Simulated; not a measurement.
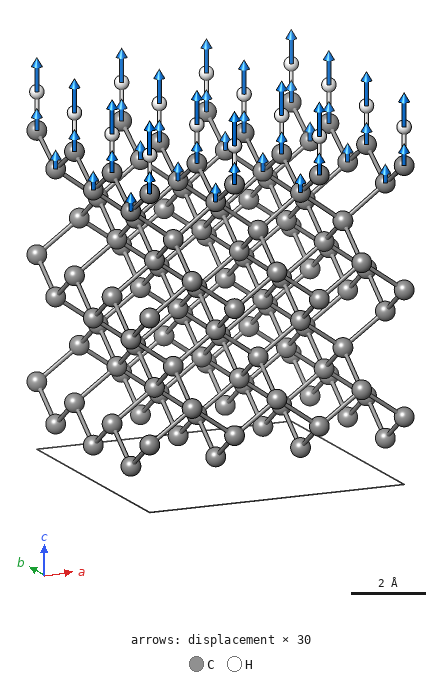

This is a constrained relaxation of a slab of composition HC$_{10}$ (cut from the Fd-3m phase). The starting structure is drawn; blue arrows show the displacements, 30 times their true length.

A ball-and-stick model of the 3 × 3 repeat of the cell, outlined in the plane, without the vacuum, seen slightly off an axis.

Case: H put at a top C site. The slab is the (1 0 0) face of C with H on it. 5 atoms are held fixed.

The calculation used an electronic-structure code, DFT PBEsol, scalar-relativistic, plane waves, PAW.

Input
```yaml
crystal:
  lattice:
    - [2.5129226041, 0.0, 0.0]
    - [0.0, 2.5129226041, 0.0]
    - [0.0, 0.0, 26.9960707628]
  atoms:
    - { symbol: C, position: [0.0, 0.5, 0.3148606356] }
    - { symbol: C, position: [0.0, 0.0, 0.347771066] }
    - { symbol: C, position: [0.5, 0.0, 0.3806814963] }
    - { symbol: C, position: [0.5, 0.5, 0.4135919267] }
    - { symbol: C, position: [0.0, 0.5, 0.4465023571] }
    - { symbol: C, position: [0.0, 0.0, 0.4793568512] }
    - { symbol: C, position: [0.5, 0.0, 0.512420033] }
    - { symbol: C, position: [0.5, 0.5, 0.5448955816] }
    - { symbol: C, position: [0.0, 0.5, 0.579092942] }
    - { symbol: C, position: [0.0, 0.0, 0.60810642] }
    - { symbol: H, position: [0.0, 0.0, 0.6481122419], spin: 1.0 }
basis:
  ecutwfc: 420
kpoints:
  mp_grid: { grid: [11, 11, 1] }
hamiltonian:
  xc: pbesol
scf:
  occupations: { method: gaussian, width: 0.05 }
output:
  forces: true
  eigenvalues: true
  populations: true
  write_density: true
  write_potential: true
  elf: true
  volumetric_format: npy
magnetization:
  spin_polarized: true
relax:
  adjacent_minimum: "off"
  f_tol: 0.03
  max_steps: 70
  constraints: [{ sites: [0, 1, 2, 3, 4] }]
efield:
  axis: 3
  dipole_correction: true
  ramp_width: 0.04
```

Command:
```bash
dft run input.yaml --threads 2 --pin off --max-ram 5120MiB --backend cpu --events-out ev --progress --plain --runs-dir out
```

Q: Which element moves most?

A: Hydrogen: up to 0.033 Å, against 0.021 Å for carbon.

Q: What happened in the run?

A: After 3 geometry steps the energy has fallen by 7.7 meV per cell of the calculation. The largest force component left free by the constraints goes from 0.4 to 0.01 eV/Å. The largest move is that of H11, 0.033 Å along the normal (+c). By element the largest moves are H 0.033 Å, C 0.021 Å. The cell stays as it was. Among the contacts that change: C10–H11 1.080 → 1.091 Å, C8–C9 1.559 → 1.570 Å. The program noted that the starting moments weren't kept. The run took 2.6 min on 2 threads of Arm Neoverse V2 (shared host), peak memory 0.6 GiB.

Limits of the set-up: the periodic images lie only 2.5 Å apart, so the values are limited by the cell's size.
